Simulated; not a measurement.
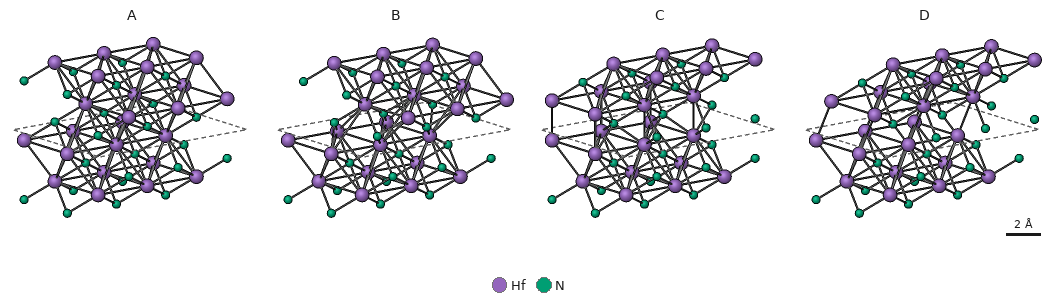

A scan of solid HfN (Fm-3m) along one coordinate. The picture is a ball-and-stick view of the layers on both sides of the dashed plane, seen obliquely from above.

All numbers below come from DFT PBE, scalar-relativistic, plane waves, PAW. Set-up: plane-wave cutoff 420 eV; k-point mesh 21 × 21 × 8; occupations gaussian; smearing width 0.15 eV; no spin polarisation. Energies (free energies at the smearing named) are counted from the relaxed crystal.

Which coordinate changes from frame to frame?

Answer. The crystal above a cut along the (1 1 1) plane of the conventional cell (between a plane of Hf below and one of N above, 1.31 Å apart) is slid rigidly by fractions of an in-plane lattice vector 5.57 Å long (a generalised stacking fault). In the frames the slip is 0.00 (A), 0.167 (B), 0.333 (C), 0.50 (D). One cut stands in each cell, which starts 7.9 Å high; nothing is relaxed, and the dashed outline marks the cut. Their energies are 0 mJ/m², 2359 mJ/m², 2013 mJ/m², 8569 mJ/m².

Time and hardware: 4 of the runs behind this (PBE single point; inputs of 6 atoms) needed 51 s to 3.4 min of wall time each, on 2 threads of Intel Xeon Platinum 8488C (Sapphire Rapids). The hosts were shared with other jobs. The program was a development build.
